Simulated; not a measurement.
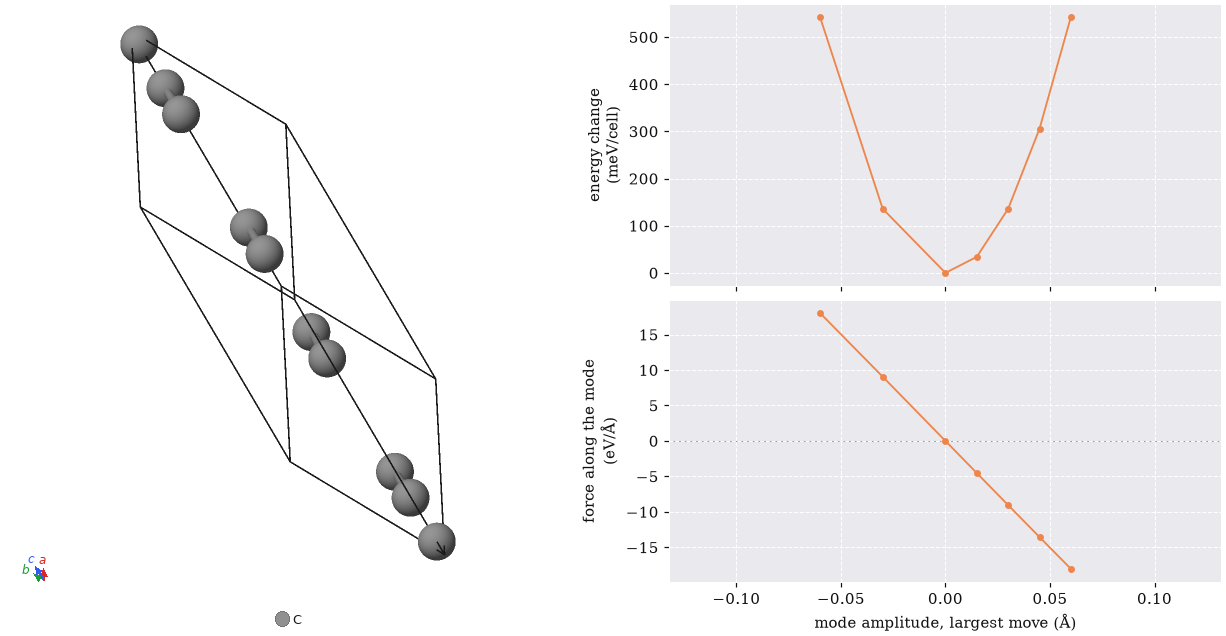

Plotted: energy change and force along the mode against mode amplitude for C, space group R-3m (No. 166). The cell is drawn beside the plot.

Starting cell:
```xyz
10
Lattice="1.2456 0.7192 10.2539 -1.2456 0.7192 10.2539 0.0000 -1.4383 10.2539" Properties=species:S:1:pos:R:3 pbc="T T T"
C     0.0000    0.0000    0.7635
C     0.0000    0.0000   29.9982
C     0.0000    0.0000    3.3437
C     0.0000    0.0000   27.4180
C     0.0000    0.0000    4.8716
C     0.0000    0.0000   25.8900
C     0.0000    0.0000   11.5314
C     0.0000    0.0000   19.2302
C     0.0000    0.0000   13.0836
C     0.0000    0.0000   17.6780
```

Displacement pattern for amplitude 1 (x, y, z for each atom, in the order of the cell):
```json
{"atom": "C1", "x": "0.00", "y": "0.00", "z": "-0.16"}
{"atom": "C2", "x": "0.00", "y": "0.00", "z": "-0.16"}
{"atom": "C3", "x": "0.00", "y": "0.00", "z": "1.00"}
{"atom": "C4", "x": "0.00", "y": "0.00", "z": "1.00"}
{"atom": "C5", "x": "0.00", "y": "0.00", "z": "-0.27"}
{"atom": "C6", "x": "0.00", "y": "0.00", "z": "-0.27"}
{"atom": "C7", "x": "0.00", "y": "0.00", "z": "0.31"}
{"atom": "C8", "x": "0.00", "y": "0.00", "z": "0.31"}
{"atom": "C9", "x": "0.00", "y": "0.00", "z": "-0.89"}
{"atom": "C10", "x": "0.00", "y": "0.00", "z": "-0.89"}
```

Calculation: a normal mode of the cell frozen into a crystal at growing amplitude, by plane-wave density functional theory with PAW datasets, free energies less that of the undisturbed cell; scalar-relativistic. Level: LDA, no spin polarisation.

```csv
setting,value
wave cutoff,420 eV
k mesh,12×12×12
occupations,Gaussian
smearing width,0.05 eV
k shift,"(0, 0, 0) (mesh steps)"
start,relaxed
```

The points at mode amplitude −0.09, −0.03, 0.06 and 0.12 follow from computed ones by symmetry.

The points at mode amplitude −0.120 Å, −0.090 Å, 0.075 Å, 0.090 Å, 0.105 Å and 0.120 Å are left out of the plot. What values does the calculation give there?

```
mode amplitude, largest move (Å)  energy change (meV/cell)  force along the mode (eV/Å)
                          -0.120                    2156.5                         35.7
                          -0.090                    1217.4                         26.9
                           0.075                     846.7                        -22.5
                           0.090                    1217.4                        -26.9
                           0.105                    1654.2                        -31.3
                           0.120                    2156.5                        -35.7
```

Timing: 9 of the runs behind this (LDA single point; inputs of 10 atoms) took 12 to 37 s of wall time each (median 20 s), on 2 threads of Arm Neoverse V2 or Intel Xeon at 2.5 GHz (Skylake/Cascade Lake). Launch command: `dft run input.yaml --threads 2 --pin off --max-ram 5120MiB --backend cpu --events-out ev --progress --plain --runs-dir out`. The hosts were shared, and the program was a development build.
